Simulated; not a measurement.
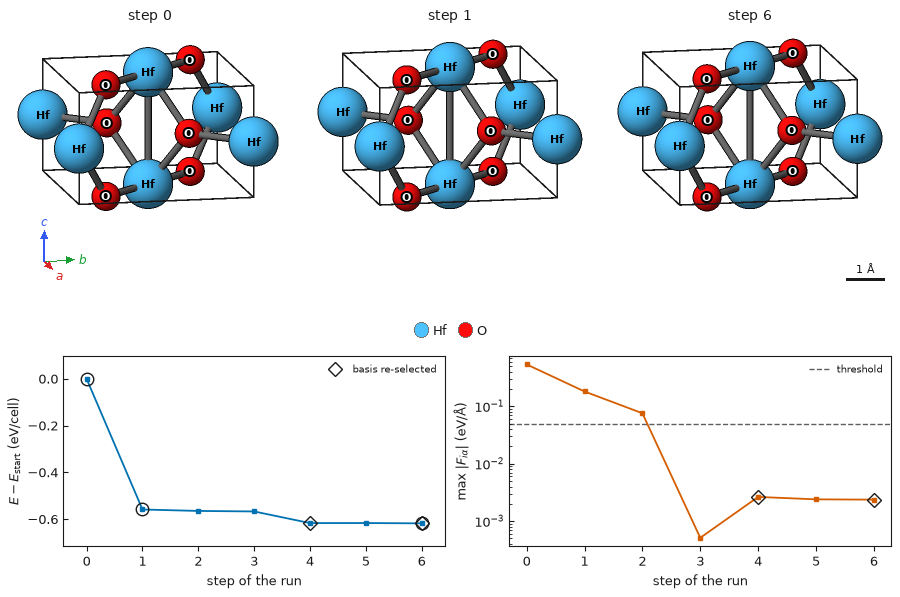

Frames of a relaxation of a crystal of HfO₂ (a generated structure, set up in P4_2/mnm) (coarse preliminary run), marked on the history of the run. Style: ball-and-stick. Shown: the cell of the calculation, slightly off an axis.

Case: Ti → Hf on all its sites, cell and atoms relaxed.

Method: DFT PBE, scalar-relativistic, plane waves, PAW. Set-up: plane-wave cutoff 420 eV; k-point mesh 4 × 4 × 6; occupations gaussian; smearing width 0.1 eV; no spin polarisation; cell and atoms relaxed; force threshold 0.05 eV/Å; at most 60 steps.

> What happens along the run?

The energy falls by 0.618 eV per cell of the calculation in 4 accepted moves (6 points after the start). Largest force component: 0.54 eV/Å at the start, 0.0024 eV/Å at the end. The pressure goes from 26.21 to 0.02 GPa. The SCF was repeated twice at an unchanged geometry on a basis and grid sized afresh for the cell, which shifted the energy by 49.8 meV per cell of the calculation at most. The atoms keep their places relative to the cell (all moves are under 0.005 Å). Cell: a = b 4.795 → 4.880 Å (+1.8 %), c 3.060 → 3.238 Å (+5.8 %). Volume +9.6 %. Among the contacts that change: Hf–Hf 3.060 → 3.238 Å, Hf–O 2.022 → 2.104 Å, Hf–O 2.069 → 2.107 Å. Among the angles between lasting bonds that change: Hf–O–Hf 98.4° → 100.6°. The space group stays P4_2/mnm (No. 136). Energy changes below include the shifts from bases selected anew. From step 0 to 1: volume +8.4 %, energy −0.558 eV per cell of the calculation. From step 1 to 6: volume +1.1 %, energy −59.3 meV per cell of the calculation.

```json
{"step": "0", "E − E(0), meV/atom": "0.00", "largest force component, eV/Å": "0.5358", "pressure, GPa": "26.21", "volume, Å³/atom": "11.725", "note": ""}
{"step": "1", "E − E(0), meV/atom": "-93.04", "largest force component, eV/Å": "0.1809", "pressure, GPa": "2.08", "volume, Å³/atom": "12.714", "note": ""}
{"step": "2", "E − E(0), meV/atom": "-94.07", "largest force component, eV/Å": "0.0756", "pressure, GPa": "0.11", "volume, Å³/atom": "12.807", "note": ""}
{"step": "3", "E − E(0), meV/atom": "-94.44", "largest force component, eV/Å": "0.0005", "pressure, GPa": "-0.01", "volume, Å³/atom": "12.796", "note": ""}
{"step": "4", "E − E(0), meV/atom": "-102.73", "largest force component, eV/Å": "0.0026", "pressure, GPa": "1.02", "volume, Å³/atom": "12.796", "note": "same geometry, new basis"}
{"step": "5", "E − E(0), meV/atom": "-102.70", "largest force component, eV/Å": "0.0024", "pressure, GPa": "0.01", "volume, Å³/atom": "12.853", "note": ""}
{"step": "6", "E − E(0), meV/atom": "-102.92", "largest force component, eV/Å": "0.0024", "pressure, GPa": "0.02", "volume, Å³/atom": "12.853", "note": "same geometry, new basis"}
```

The PBE cell relaxation behind this (6 atoms in its input) took 22 s (wall time) on 2 threads of Arm Neoverse V1, with a peak memory of 0.41 GiB. Launch command: `dft run input.yaml --threads 2 --pin off --max-ram 5120MiB --backend cpu --events-out ev --progress --plain --runs-dir out`. The host was shared, so the time is rough. The program was a development build.
